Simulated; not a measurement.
A periodic structure is given below.

```
CELL_PARAMETERS angstrom
3.91913 0.00000 0.00000
0.00000 3.91913 0.00000
0.00000 0.00000 3.91913
ATOMIC_POSITIONS crystal
Al 0.00000 0.00000 0.00000
Pt 0.00000 0.50000 0.50000
Pt 0.50000 0.00000 0.50000
Pt 0.50000 0.50000 0.00000
```

What crystal do these data define?

The structure is one of AlPt$_{3}$. The structure has Pm-3m (No. 221) symmetry and a primitive cubic lattice. The prototype is Cu₃Au (L1₂) type. The cell holds 4 atoms (1 Al, 3 Pt), Z = 1. Al is linked to twelve Pt in a cuboctahedral arrangement at 2.77 Å. The Pt atoms are each bonded to eight Pt and four Al in a cuboctahedral arrangement (2.77 Å to Pt, 2.77 Å to Al). The bonds build a three-dimensional framework.

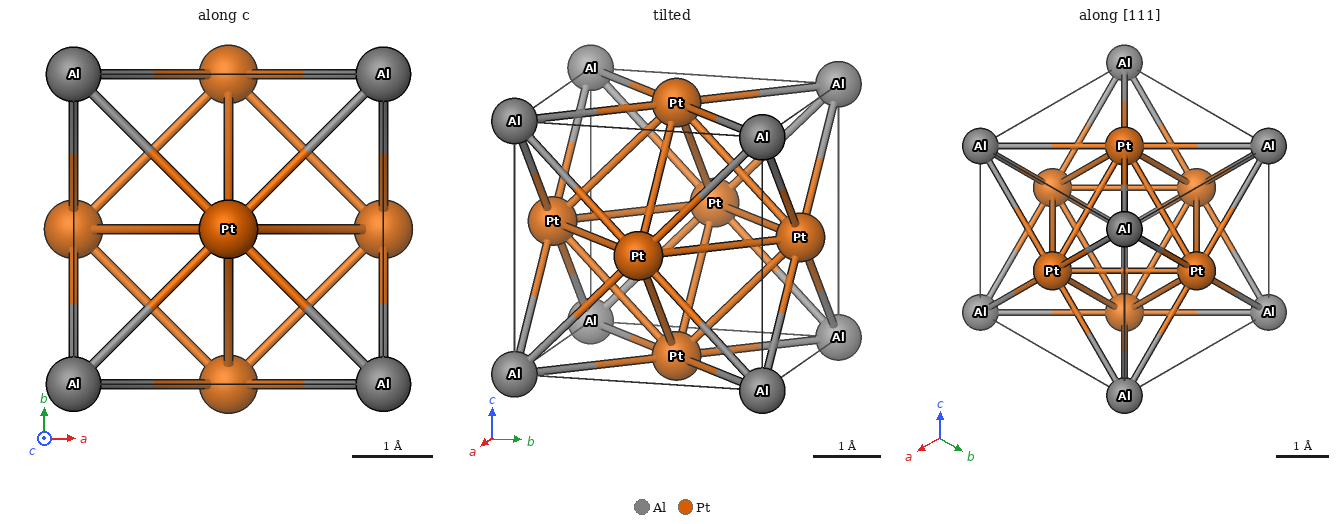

Structure drawing (ball-and-stick), viewed along the c axis, slightly off an axis and along [111]. The conventional unit cell is outlined; an atom on or near a face, edge or corner is repeated at each equivalent position. Colours: aluminium grey, platinum orange.

The structure was taken from a structure listed in the Materials Project. This is the structure after a relaxation with the program, DFT PBE, scalar-relativistic, plane waves, PAW.

Time and hardware: the PBE cell relaxation behind this (8 atoms in its input) took 4.9 min of wall time on one thread of Arm Neoverse V2, with a peak memory of 0.74 GiB. Command: `dft run input.yaml --threads 1 --pin off --max-ram 2560MiB --backend cpu --events-out ev --progress --plain --runs-dir out`. The host was shared, so the time is rough. The program was a development build.
